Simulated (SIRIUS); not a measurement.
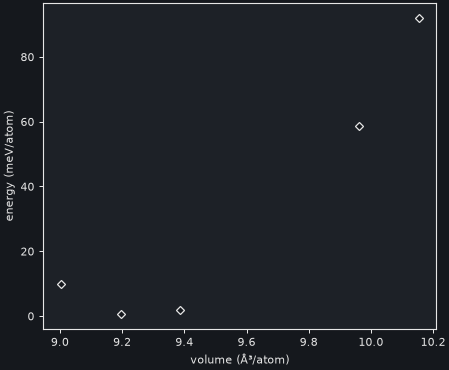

Plotted: energy against volume for WN₂, space group P-6m2 (No. 187).

The given structure:
```xyz
3
Lattice="2.9164 0.0000 0.0000 -1.4582 2.5257 0.0000 0.0000 0.0000 3.9011" Properties=species:S:1:pos:R:3 pbc="T T T"
W     1.4582    0.8419    1.9506
N     0.0000    0.0000    0.7090
N     0.0000    0.0000    3.1921
```

Method: all-electron LAPW DFT, no spin polarisation; energies at scaled volumes of the given cell, shape and fractions fixed, counted from the fit's minimum, third-order Birch-Murnaghan fit (SIRIUS 7.12.0). Level: LDA.

k mesh 10×10×7; occupations Fermi–Dirac; smearing width 0.05 eV; potentials all electron FP LAPW; program settings basis apw+lo standard, gk cutoff 5.43 1/bohr, pw cutoff 28 1/bohr.

The points at volume 9.58 Å³/atom and 9.77 Å³/atom are left out of the plot. What values does the calculation give there?

```json
{"volume (Å³/atom)": "9.58", "energy (meV/atom)": "12.67"}
{"volume (Å³/atom)": "9.77", "energy (meV/atom)": "31.88"}
```

Caveats: the atomic fractions, and in a volume scan the shape, are frozen while scaling, which makes layered, chain and framework solids too stiff.

The LDA equation of state behind this (3 atoms in its input) took 35 min (wall time) on 2 threads of Intel Xeon Platinum 8175M (Skylake/Cascade Lake). The host was shared, so the time is rough.
